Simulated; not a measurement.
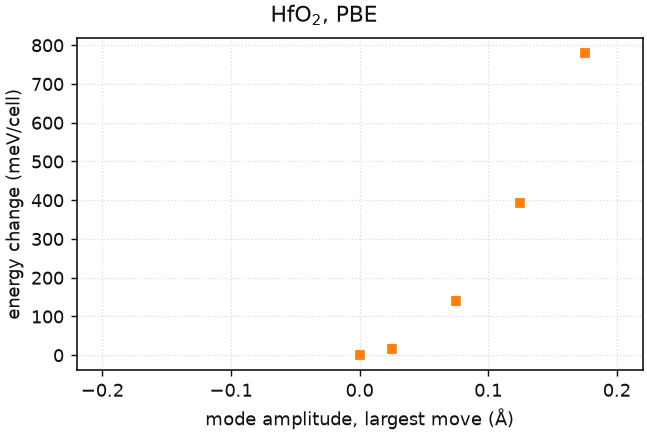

The figure shows the energy change against mode amplitude for HfO₂, space group P4_2/nmc (No. 137).

The given structure:
```yaml
crystal:
  lattice:
    - [3.60430, 0.00000, 0.00000]
    - [0.00000, 3.60430, 0.00000]
    - [0.00000, 0.00000, 5.26397]
  atoms:
    - { symbol: Hf, position: [0.50000, 0.50000, 0.50000] }
    - { symbol: Hf, position: [0.00000, 0.00000, 0.00000] }
    - { symbol: O, position: [0.00000, 0.50000, 0.69325] }
    - { symbol: O, position: [0.50000, 0.00000, 0.80675] }
    - { symbol: O, position: [0.50000, 0.00000, 0.30675] }
    - { symbol: O, position: [0.00000, 0.50000, 0.19325] }
```

Displacement pattern for amplitude 1 (x, y, z for each atom, in the order of the cell):
| atom | x | y | z |
| --- | --- | --- | --- |
| Hf1 | 0.00 | 0.03 | 0.00 |
| Hf2 | 0.00 | −0.03 | 0.00 |
| O3 | 0.00 | −0.03 | 0.00 |
| O4 | 0.00 | 0.03 | 0.00 |
| O5 | 0.00 | −1.00 | 0.00 |
| O6 | 0.00 | 1.00 | 0.00 |

Computed with an electronic-structure code: a normal mode of the cell frozen into a crystal at growing amplitude, by plane-wave density functional theory with PAW datasets, free energies less that of the undisturbed cell; scalar-relativistic. Level: PBE, no spin polarisation.

| setting | value |
| --- | --- |
| wave cutoff | 420 eV |
| k mesh | 6×6×4 |
| occupations | Gaussian |
| smearing width | 0.05 eV |
| k shift | (0, 0, 0) (mesh steps) |
| start | relaxed |

The points at mode amplitude −0.15, −0.05, 0.1 and 0.2 follow from computed ones by symmetry.

The points at mode amplitude −0.200 Å, −0.150 Å, −0.100 Å, −0.050 Å, 0.050 Å, 0.100 Å, 0.150 Å and 0.200 Å are left out of the plot. What values does the calculation give there?

```
mode amplitude, largest move (Å)  energy change (meV/cell)
                          -0.200                    1022.7
                          -0.150                     569.7
                          -0.100                     251.5
                          -0.050                      62.6
                           0.050                      62.6
                           0.100                     251.5
                           0.150                     569.7
                           0.200                    1022.7
```

Timing: 9 of the runs behind this (PBE single point; inputs of 6 atoms) took 4.1 to 5.8 s of wall time each (median 4.6 s), on 1 to 2 threads of Arm Neoverse V2 or Intel Xeon Platinum 8488C (Sapphire Rapids). Launch command of the longest: `dft run input.yaml --threads 2 --pin off --max-ram 5120MiB --backend cpu --events-out ev --progress --plain --runs-dir out`. The hosts were shared, so the times are rough. The program was a development build.
